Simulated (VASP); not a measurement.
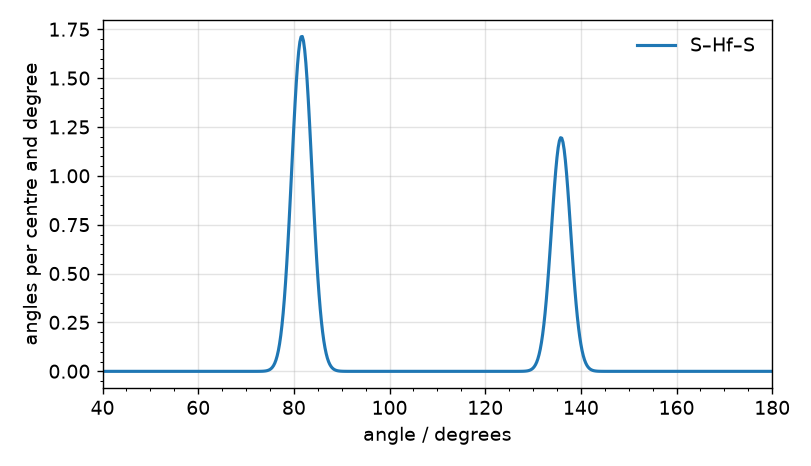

Bond-angle distributions computed from the structure of HfS; each angle is a Gaussian of σ = 2.0°. Bonds counted: Hf–S up to 3.33 Å. Structure used: a cell listed in the Materials Project, as set up for an electronic-structure calculation.

Q: Give the groups of angles for each curve.

A: S–Hf–S: 81–83° (9 per centre); 136° (6 per centre)

Q: What coordination geometry do the angles point to, counting the bonds named above alone?

A: Hf has 6 S neighbours in a trigonal prismatic arrangement.

The structure has space group P-6m2 (No. 187); other forms of this composition would give other results.

The PBE single point behind this (2 atoms in its input) took 17 s of wall time on one MPI rank of AMD EPYC 9R45 (Zen 5). Command: `mpirun -np 1 vasp_std > vasp.out`. The host was shared with other jobs, which can slow a run.
